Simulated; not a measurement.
Given this structure:

```cif
data_structure
_symmetry_space_group_name_H-M 'P -3 m 1'
_symmetry_Int_Tables_number 164
_cell_length_a 3.7717
_cell_length_b 3.7717
_cell_length_c 4.8218
_cell_angle_alpha 90.000
_cell_angle_beta 90.000
_cell_angle_gamma 120.000
_cell_volume 59.40
loop_
_atom_site_label
_atom_site_type_symbol
_atom_site_symmetry_multiplicity
_atom_site_Wyckoff_symbol
_atom_site_fract_x
_atom_site_fract_y
_atom_site_fract_z
_atom_site_occupancy
Pt1 Pt 1 a 0.00000 0.00000 0.00000 1
Se1 Se 2 d 0.33333 0.66667 0.26554 1
```

Question: Work out the structure from the coordinates.

Answer: Its composition is PtSe₂. The symmetry is that of P-3m1 (No. 164), on a primitive hexagonal lattice. In terms of structure types, this is cadmium iodide (CdI₂, 1T) type. Cell content: 1 Pt, 2 Se, that is 1 formula unit. Each Pt atom is coordinated by six Se in a distorted octahedral arrangement at 2.53 Å. About every Se there are three Pt in a trigonal pyramidal arrangement at 2.53 Å. The contacts within bonding distance build PtSe2 layers parallel to (001).

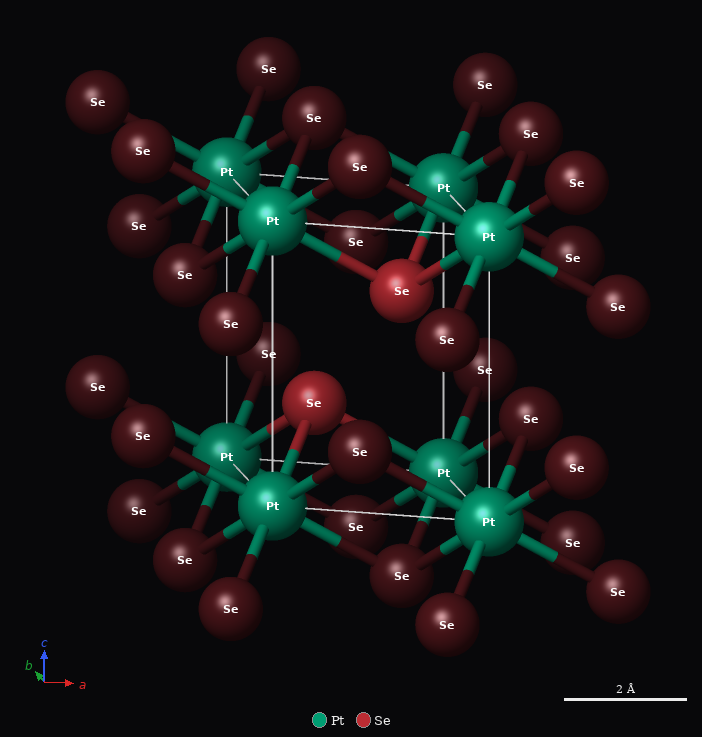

Crystal structure, ball-and-stick style, seen slightly off an axis. Lines trace the edges of the conventional unit cell. Outside the box, the atoms bonded to those within are drawn, in fainter colours.

The cell started as a structure as deposited in the Crystallography Open Database. Earlier steps of the study may have refined or changed the cell and positions. It was run through an electronic-structure code as a DFT input.

Time and hardware: a run of the r2SCAN single point behind this (3 atoms in its input) needed 4.2 min (wall time) on one thread of Intel Xeon at 2.5 GHz (Skylake/Cascade Lake), with a peak memory of 0.98 GiB. The command was `dft run input.yaml --threads 1 --pin off --max-ram 2560MiB --backend cpu --events-out ev --progress --plain --runs-dir out`. The host was shared, so the time is rough. The program was a development build.
